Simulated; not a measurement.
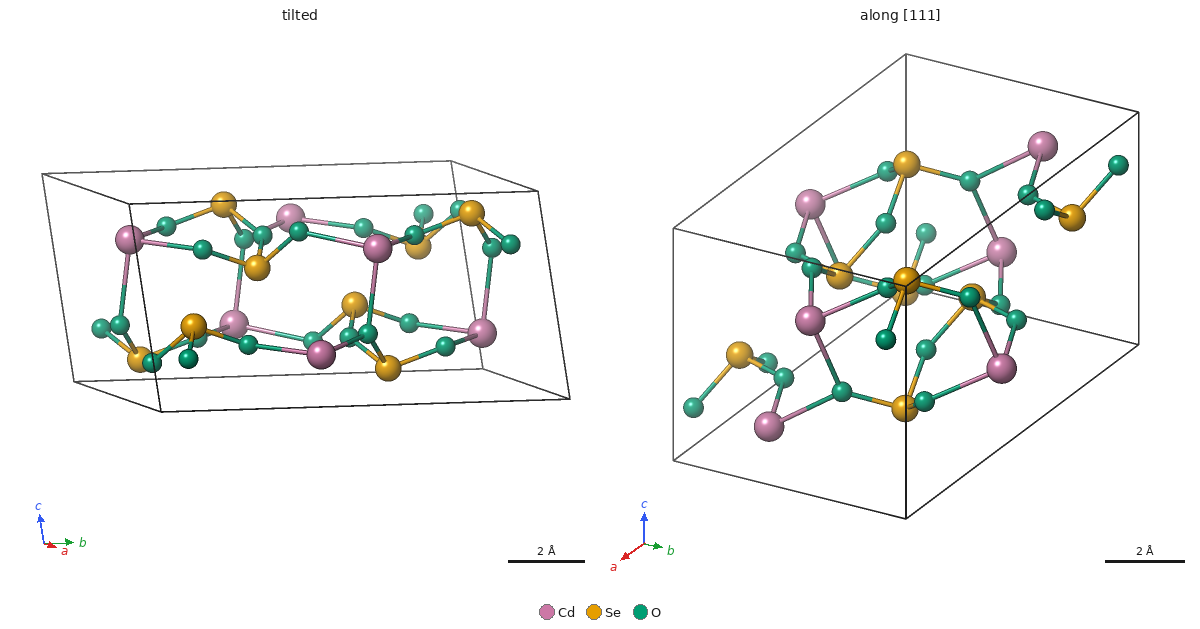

Crystal structure, ball-and-stick style, seen slightly off an axis and along [111]. The wireframe shows the conventional unit cell. Cell: a = 8.025 Å, b = 11.321 Å, c = 6.021 Å, α = 90.00°, β = 119.38°, γ = 90.00°.

What can be read from this drawing?

Chemical formula CdSe$_{2}$O$_{5}$. The atoms follow space group C2/c (No. 15); the Bravais lattice is base-centred monoclinic. With Z = 4, the cell contains 4 Cd, 8 Se, 20 O. Cd is surrounded by six O in a distorted octahedral arrangement at about 2.3 Å. Se is linked to three O in a trigonal pyramidal arrangement at about 1.6 to 1.8 Å. O takes three kinds of site: 8f with one Cd and one Se in a bent arrangement (about 2.3 Å to Cd, 1.6 Å to Se); 8f with two Cd and one Se (about 2.3 Å to Cd, 1.7 Å to Se); 4e with two Se in a bent arrangement at about 1.8 Å. The bonds build a three-dimensional framework.

The geometry is that of a measured structure from the Crystallography Open Database, without relaxation. The program was used for an electronic-structure calculation on it.

At this level of theory the cell isn't at rest (force components up to 0.7 eV/Å), so its distances can differ from those at equilibrium, the more so the softer the solid.

The run behind this (16 atoms in its input) took 4.7 min of wall time on one thread (processor not recorded). The program was a development build.
